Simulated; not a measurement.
**What a change does: band-structure calculation on HIO3**

System: HIO3 (P2₁2₁2₁, 20 atoms in the cell).
Method of run A: DFT, HSE06, plane waves, PAW, no spin polarisation.

The structure derives from a Materials Project entry. The geometry comes from this level: r2scan-rvv10. Text and figures count atoms from 1; the logs count them from 0 in places.

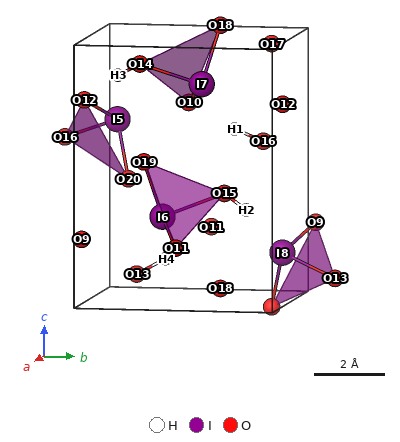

The input geometry (polyhedral view of the cell of the calculation, seen slightly off an axis; polyhedra are completed across the faces of the cell; atoms are numbered from 1 in the order of the input). An atom can appear more than once, as a periodic image.

**Input file, run A**
```yaml
crystal:
  lattice:
    - [5.4484547627, 0.0, 0.0]
    - [0.0, 5.7812251721, 0.0]
    - [0.0, 0.0, 7.5850024082]
  atoms:
    - { symbol: H, position: [0.2589099492, 0.6754798644, 0.6321354663] }
    - { symbol: H, position: [0.7589099492, 0.8245201356, 0.3678645337] }
    - { symbol: H, position: [0.7410900508, 0.1754798644, 0.8678645337] }
    - { symbol: H, position: [0.2410900508, 0.3245201356, 0.1321354663] }
    - { symbol: I, position: [0.2897524117, 0.091689179, 0.6620671123] }
    - { symbol: I, position: [0.7897524117, 0.408310821, 0.3379328877] }
    - { symbol: I, position: [0.7102475883, 0.591689179, 0.8379328877] }
    - { symbol: I, position: [0.2102475883, 0.908310821, 0.1620671123] }
    - { symbol: O, position: [0.9275673528, 0.0252063676, 0.2565812162] }
    - { symbol: O, position: [0.4275673528, 0.4747936324, 0.7434187838] }
    - { symbol: O, position: [0.0724326472, 0.5252063676, 0.2434187838] }
    - { symbol: O, position: [0.5724326472, 0.9747936324, 0.7565812162] }
    - { symbol: O, position: [0.3399447016, 0.1968050239, 0.0796126397] }
    - { symbol: O, position: [0.8399447016, 0.3031949761, 0.9203873603] }
    - { symbol: O, position: [0.6600552984, 0.6968050239, 0.4203873603] }
    - { symbol: O, position: [0.1600552984, 0.8031949761, 0.5796126397] }
    - { symbol: O, position: [0.1000038056, 0.8342008452, 0.9460940498] }
    - { symbol: O, position: [0.6000038056, 0.6657991548, 0.0539059502] }
    - { symbol: O, position: [0.8999961944, 0.3342008452, 0.5539059502] }
    - { symbol: O, position: [0.3999961944, 0.1657991548, 0.4460940498] }
kpoints:
  mp_grid: { grid: [4, 4, 2] }
  band_path:
    path:
      - [0.0, 0.0, 0.0]
      - [0.5, 0.0, 0.0]
      - [0.5, 0.5, 0.0]
      - [0.0, 0.5, 0.0]
      - [0.0, 0.0, 0.5]
      - [0.5, 0.0, 0.5]
      - [0.5, 0.5, 0.5]
      - [0.0, 0.5, 0.5]
      - [0.229167, 0.0, 0.0]
      - [0.0, -0.0625, 0.0]
      - [0.1, 0.0, 0.0]
    npoints: 1
hamiltonian:
  xc: hse06
scf:
  occupations: { method: fixed }
  n_extra_bands: 9
output:
  forces: true
  stress: true
  eigenvalues: true
```

Hardware: 1 × NVIDIA H100 80GB HBM3, 2 threads of AMD EPYC (Zen 3), 1656 GiB of memory available, shared host.

**Output, shortened to warnings, some set-up lines, iterations and results (run A)**
```
Warning: output.stress: scf.convergence.dr2_threshold = 1e-7 eV (the SCF's general default) is looser than the 1.6e-9 eV advised for a printed stress (1e-10 eV for each atom of the cell: 20, of which 16 are counted). What an SCF threshold leaves in a stress goes as its square root, and in the free energy as the threshold itself, and one threshold admits the most on a small cell: of the crystals …
Warning: output.stress: scf.exx.energy_threshold = 1e-6 eV is looser than the 1.6e-7 eV advised for a stress under a hybrid functional (1e-8 eV for each atom of the cell: 20, of which 16 are counted). Every SCF of the exchange loop can meet its threshold on dr2 while the loop round them stops early: no threshold on dr2 bounds what that leaves in the stress. Set scf.exx.energy_threshold to 1.6e-7 …
Basis set: ecut = 420 eV, 4677 PW (Γ), exchange–correlation on 80×80×108 points (8 copies of the dense FFT grid, shifted against one another)
Symmetry: 4 space group operations
k-points: 18 of 32
Initial density: superposition of atomic densities (neutral atoms: chi_scale 0, normalization atom), corrected by the library's trained network
[...]
SCF iter   1: F=—  HF=-36903.317750 eV  |F-HF|=—  |Δ(HF+E_count)|=         —  Δρ=3.70e-3  dr2=2.23e-2  ethr=1.77e-3  ⟨swp⟩=6.3  Hψ=6766  notcnv=0
SCF iter   2: F=—  HF=-36903.327185 eV  |F-HF|=—  |Δ(HF+E_count)|=   9.44e-3  Δρ=2.68e-3  dr2=1.21e-2  ethr=1.55e-5  ⟨swp⟩=4.6  Hψ=5421  notcnv=0
SCF iter   3: F=—  HF=-36903.324416 eV  |F-HF|=—  |Δ(HF+E_count)|=   2.77e-3  Δρ=1.11e-3  dr2=1.22e-3  ethr=8.42e-6  ⟨swp⟩=3.0  Hψ=3753  notcnv=0
SCF iter   4: F=-36903.324141 eV  HF=-36903.324924 eV  |F-HF|=7.83e-4  |Δ(HF+E_count)|=   5.08e-4  Δρ=7.09e-4  dr2=1.02e-3  ethr=8.49e-7  ⟨swp⟩=3.2  Hψ=4155  notcnv=0
SCF 1 stopped early in 4 iterations: F = -36903.324141 eV  dr2 = 1.02e-3
[... 15 lines ...]
SCF iter   8: F=-36917.070892 eV  HF=-36917.070892 eV  |F-HF|=2.12e-9  |Δ(HF+E_count)|=   3.11e-8  Δρ=1.75e-6  dr2=3.70e-9  ethr=2.70e-12 (applied; sched 1.00e-12)  ⟨swp⟩=7.6 …
SCF 3 converged in 8 iterations: F = -36917.070892 eV  dr2 = 3.70e-9
SCF iter   1: F=—  HF=-36917.070893 eV  |F-HF|=—  |Δ(HF+E_count)|=         —  Δρ=5.45e-6  dr2=2.33e-8  ethr=8.57e-10  ⟨swp⟩=5.9  Hψ=3532  notcnv=0
SCF iter   2: F=-36917.070893 eV  HF=-36917.070893 eV  |F-HF|=2.91e-11  |Δ(HF+E_count)|=   4.34e-9  Δρ=7.86e-7  dr2=2.96e-9  ethr=1.40e-11  ⟨swp⟩=4.0  Hψ=4392  notcnv=0
SCF 4 converged in 2 iterations: F = -36917.070893 eV  dr2 = 2.96e-9
  Residual-converged pass: ⟨swp⟩=3.0  Hψ=3357  notcnv=0  max |occ|·‖R‖ = 1.6e-6 eV (tolerance 1.7e-6 eV)  dr2=2.97e-9  dr2_onsite=8.65e-11  max |Δocc| = 0.0e0
hybrid outer 3: dexx = +9.825e-9 eV, tail = 6.33e-9 eV, Δε = 4.90e-5 eV (about 1.07e-5 eV left of the loop's levels), ΔF = 1.14e-4 eV/Å (tail 4.14e-4)
NSCF: frozen V_eff on 11 k-points
hybrid SCF converged: 3 outer / 17 inner (+4 warm-up), last move |dexx| = 9.83e-9 eV, tail = 6.33e-9 eV
Stability not checked: this state was not tested for a lower state beside it, because the functional holds exact exchange (a hybrid, or Hartree-Fock), whose exchange loop this test does not read (fock_operator; see scf.lower_state_search)
Free energy (F): -36917.070893 eV
Frozen-core exchange: fock
Harris-Foulkes:  -36917.070893 eV  (|F-HF|=2.91e-11)
Internal energy: -36917.070893 eV  (E = F + TS)
E sigma→0 (E₀):  -36917.070893 eV
Fermi energy:    4.882968 eV
--- Per-component energies (eV) ---
  E_band       = -2071.416977
  E_kinetic    = 2930.574969
  E_local      = -12326.092002  (includes V_loc(G=0)·N_el)
  E_nonlocal   = 200.456497
  E_hartree    = 5598.500394
  E_xc         = -1151.491253
  E_vxc        = -1347.051450  (∫ρ·V_xc dr)
  E_exx        = -439.058189  (= α·E_x^exact, valence–valence)
  E_paw        = -21012.213162  (= ΣΔE_a)
  E_vpaw       = -1848.214662  (= ΣTr[D̂ρ^β])
  E_aug_tail   = 0.024667  (compensation charges beyond the density's cutoff)
  E_ewald      = -10716.022814
  E_core_change = -1.750002  (= ΣΔE_core)
  E_smearing   = -0.000000  (= −TS)
  E_closure    = 0.000001  (closes the sum)
  Σ components = -36917.070893   (vs F -36917.070893, Δ=0.00e0)
--- Forces (eV/Å), atoms counted from 1 ---
  atom   1  H     -0.07808572     0.15543074    -0.06377023
  atom   2  H     -0.07808572    -0.15543074     0.06377023
  atom   3  H      0.07808572     0.15543074     0.06377023
  atom   4  H      0.07808572    -0.15543074    -0.06377023
  atom   5  I      0.45186920    -0.38139419    -0.41643442
  atom   6  I      0.45186920     0.38139419     0.41643442
  atom   7  I     -0.45186920    -0.38139419     0.41643442
  atom   8  I     -0.45186920     0.38139419    -0.41643442
  atom   9  O      0.40500316    -0.11469526    -0.13979791
  atom  10  O      0.40500316     0.11469526     0.13979791
  atom  11  O     -0.40500316    -0.11469526     0.13979791
  atom  12  O     -0.40500316     0.11469526    -0.13979791
  atom  13  O     -0.30189857    -0.25747567     0.28033245
  atom  14  O     -0.30189857     0.25747567    -0.28033245
  atom  15  O      0.30189857    -0.25747567    -0.28033245
  atom  16  O      0.30189857     0.25747567     0.28033245
  atom  17  O      0.14287331     0.10964239     0.44916032
[...]
```

Run B used a changed input.

**The two runs side by side**

| quantity | run A | run B |
| --- | --- | --- |
| outcome | converged | converged |
| free energy per atom (eV) | −1845.8535 | −1845.7294 |
| gap on the mesh (eV) | 4.46 | 5.20 |
| pressure (GPa) | −0.78 | −0.89 |
| largest force (eV/Å) | 0.723 | 0.737 |
| SCF iterations | 21 | 21 |
| irreducible k-points | 18 | 18 |
| plane waves at Γ | 4677 | 4677 |
| wall time (shared host) | 1.9 min | 2.6 min |

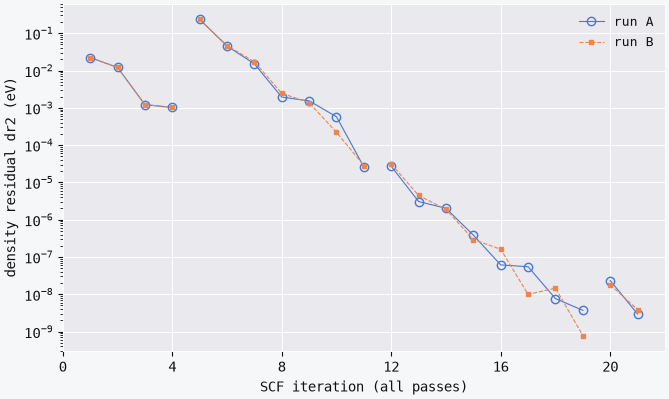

Convergence of the two runs: density residual dr2 against the SCF iteration. A break in a curve parts two SCF passes. Run A takes 21 iterations in all, and run B takes 21.

Which change of the input explains these differences?

The change (lines with − go, lines with + come):
```diff
-  xc: hse06
+  xc: pbe0
```

The total energies belong to different methods, so their difference says nothing on which is more stable or more accurate. The gap on the mesh goes from 4.46 to 5.20 eV. The functional changes from HSE06 to PBE0. The number of SCF iterations is the same.

**Output, shortened to warnings, some set-up lines, iterations and results (run B)**
```
Warning: output.stress: scf.convergence.dr2_threshold = 1e-7 eV (the SCF's general default) is looser than the 1.6e-9 eV advised for a printed stress (1e-10 eV for each atom of the cell: 20, of which 16 are counted). What an SCF threshold leaves in a stress goes as its square root, and in the free energy as the threshold itself, and one threshold admits the most on a small cell: of the crystals …
Warning: output.stress: scf.exx.energy_threshold = 1e-6 eV is looser than the 1.6e-7 eV advised for a stress under a hybrid functional (1e-8 eV for each atom of the cell: 20, of which 16 are counted). Every SCF of the exchange loop can meet its threshold on dr2 while the loop round them stops early: no threshold on dr2 bounds what that leaves in the stress. Set scf.exx.energy_threshold to 1.6e-7 …
Basis set: ecut = 420 eV, 4677 PW (Γ), exchange–correlation on 80×80×108 points (8 copies of the dense FFT grid, shifted against one another)
Symmetry: 4 space group operations
k-points: 18 of 32
Initial density: superposition of atomic densities (neutral atoms: chi_scale 0, normalization atom), corrected by the library's trained network
[...]
SCF iter   1: F=—  HF=-36903.314156 eV  |F-HF|=—  |Δ(HF+E_count)|=         —  Δρ=3.70e-3  dr2=2.23e-2  ethr=1.77e-3  ⟨swp⟩=6.3  Hψ=6766  notcnv=0
SCF iter   2: F=—  HF=-36903.323599 eV  |F-HF|=—  |Δ(HF+E_count)|=   9.44e-3  Δρ=2.69e-3  dr2=1.21e-2  ethr=1.55e-5  ⟨swp⟩=4.6  Hψ=5419  notcnv=0
SCF iter   3: F=—  HF=-36903.320827 eV  |F-HF|=—  |Δ(HF+E_count)|=   2.77e-3  Δρ=1.11e-3  dr2=1.22e-3  ethr=8.43e-6  ⟨swp⟩=3.0  Hψ=3753  notcnv=0
SCF iter   4: F=-36903.320549 eV  HF=-36903.321335 eV  |F-HF|=7.86e-4  |Δ(HF+E_count)|=   5.09e-4  Δρ=7.09e-4  dr2=1.03e-3  ethr=8.49e-7  ⟨swp⟩=3.2  Hψ=4155  notcnv=0
SCF 1 stopped early in 4 iterations: F = -36903.320549 eV  dr2 = 1.03e-3
[... 15 lines ...]
SCF iter   8: F=-36914.587102 eV  HF=-36914.587102 eV  |F-HF|=4.87e-10  |Δ(HF+E_count)|=   3.69e-9  Δρ=5.67e-7  dr2=7.82e-10  ethr=3.78e-12  ⟨swp⟩=4.0  Hψ=4386  notcnv=0
SCF 3 converged in 8 iterations: F = -36914.587102 eV  dr2 = 7.82e-10
SCF iter   1: F=—  HF=-36914.587103 eV  |F-HF|=—  |Δ(HF+E_count)|=         —  Δρ=4.22e-6  dr2=1.81e-8  ethr=1.08e-9  ⟨swp⟩=5.4  Hψ=3442  notcnv=0
SCF iter   2: F=-36914.587103 eV  HF=-36914.587103 eV  |F-HF|=4.73e-10  |Δ(HF+E_count)|=  3.49e-10  Δρ=1.13e-6  dr2=3.83e-9  ethr=9.19e-12  ⟨swp⟩=4.1  Hψ=4724  notcnv=0
SCF 4 converged in 2 iterations: F = -36914.587103 eV  dr2 = 3.83e-9
  Residual-converged pass: ⟨swp⟩=3.0  Hψ=3206  notcnv=0  max |occ|·‖R‖ = 1.6e-6 eV (tolerance 1.7e-6 eV)  dr2=3.83e-9  dr2_onsite=1.45e-10  max |Δocc| = 0.0e0
hybrid outer 3: dexx = +1.757e-8 eV, tail = 8.36e-9 eV, Δε = 4.12e-5 eV (about 8.78e-6 eV left of the loop's levels), ΔF = 1.52e-4 eV/Å (tail 4.66e-4)
NSCF: frozen V_eff on 11 k-points
hybrid SCF converged: 3 outer / 17 inner (+4 warm-up), last move |dexx| = 1.76e-8 eV, tail = 8.36e-9 eV
Stability not checked: this state was not tested for a lower state beside it, because the functional holds exact exchange (a hybrid, or Hartree-Fock), whose exchange loop this test does not read (fock_operator; see scf.lower_state_search)
Free energy (F): -36914.587103 eV
Frozen-core exchange: fock
Harris-Foulkes:  -36914.587103 eV  (|F-HF|=4.73e-10)
Internal energy: -36914.587103 eV  (E = F + TS)
E sigma→0 (E₀):  -36914.587103 eV
Fermi energy:    4.506807 eV
--- Per-component energies (eV) ---
  E_band       = -2131.151341
  E_kinetic    = 2930.162399
  E_local      = -12326.452981  (includes V_loc(G=0)·N_el)
  E_nonlocal   = 202.149707
  E_hartree    = 5597.489389
  E_xc         = -1106.319842
  E_vxc        = -1304.856770  (∫ρ·V_xc dr)
  E_exx        = -498.970772  (= α·E_x^exact, valence–valence)
  E_paw        = -20994.947398  (= ΣΔE_a)
  E_vpaw       = -1829.215631  (= ΣTr[D̂ρ^β])
  E_aug_tail   = 0.024714  (compensation charges beyond the density's cutoff)
  E_ewald      = -10716.022814
  E_core_change = -1.699507  (= ΣΔE_core)
  E_smearing   = -0.000000  (= −TS)
  E_closure    = 0.000001  (closes the sum)
  Σ components = -36914.587103   (vs F -36914.587103, Δ=0.00e0)
--- Forces (eV/Å), atoms counted from 1 ---
  atom   1  H     -0.08205094     0.15457106    -0.06771382
  atom   2  H     -0.08205094    -0.15457106     0.06771382
  atom   3  H      0.08205094     0.15457106     0.06771382
  atom   4  H      0.08205094    -0.15457106    -0.06771382
  atom   5  I      0.45547692    -0.39873364    -0.42124191
  atom   6  I      0.45547692     0.39873364     0.42124191
  atom   7  I     -0.45547692    -0.39873364     0.42124191
  atom   8  I     -0.45547692     0.39873364    -0.42124191
  atom   9  O      0.41929188    -0.12485381    -0.14561874
  atom  10  O      0.41929188     0.12485381     0.14561874
  atom  11  O     -0.41929188    -0.12485381     0.14561874
  atom  12  O     -0.41929188     0.12485381    -0.14561874
  atom  13  O     -0.30758485    -0.26545241     0.28514517
  atom  14  O     -0.30758485     0.26545241    -0.28514517
  atom  15  O      0.30758485    -0.26545241    -0.28514517
  atom  16  O      0.30758485     0.26545241     0.28514517
  atom  17  O      0.14774395     0.11013274     0.45707056
[...]
```

For both runs: Warnings: the exchange loop's threshold is looser than advised for the stress; the SCF threshold is looser than advised for the printed stress.
